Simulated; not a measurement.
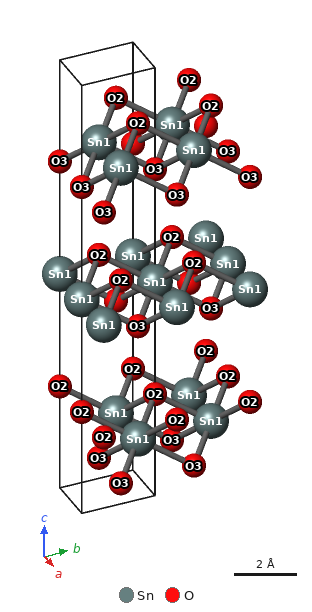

The starting point is a symmetric starting cell of SnO2. Style: ball-and-stick. Shown: the conventional cell (3 times the calculation's cell), repeated 2 × 2 × 1 with one cell outlined, slightly off an axis. Lengths and directions refer to the drawn axes.

The calculation used DFT PBE, scalar-relativistic, plane waves, PAW. (plane-wave cutoff 420 eV; k-point mesh 12 × 12 × 12; occupations gaussian; smearing width 0.02 eV; no spin polarisation)

Now this is done to it. The cell is strained by +4.1 % along c and +1.1 % across it (volume +6.4 %) and the O atoms are displaced by 0.32 Å relative to the cell: O2 0.32 Å along +c. No relaxation follows. The starting cell wasn't computed here and needn't be at equilibrium, so the pressure needn't be due to the change alone.

What does the calculation give for the changed structure?

Answer. Some distances before and after: O–Sn 2.125 → 2.336 Å. The space group stays R-3m (No. 166). The pressure is −19.7 GPa (not all of it need come from the change, since the unchanged cell can be under pressure at this level too). The principal stresses (compression positive) are −33.5 GPa along c and −12.8 GPa across it. The largest forces, 3.8 eV/Å, act on O2 and O3; on O2 it points along −c. The forces point straight back along the displacements (cosine −1.00).

Drawn alike, the variant:

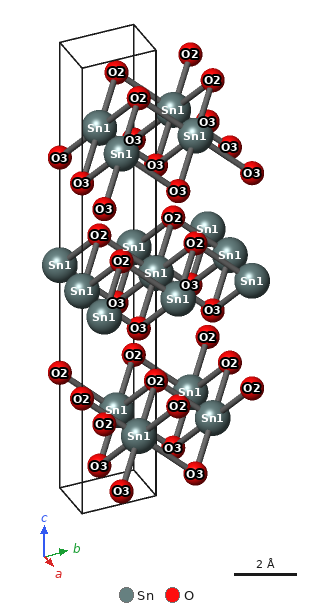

The PBE single point behind this (3 atoms in its input) took 11 s (wall time) on one thread (processor not recorded). The program was a development build.
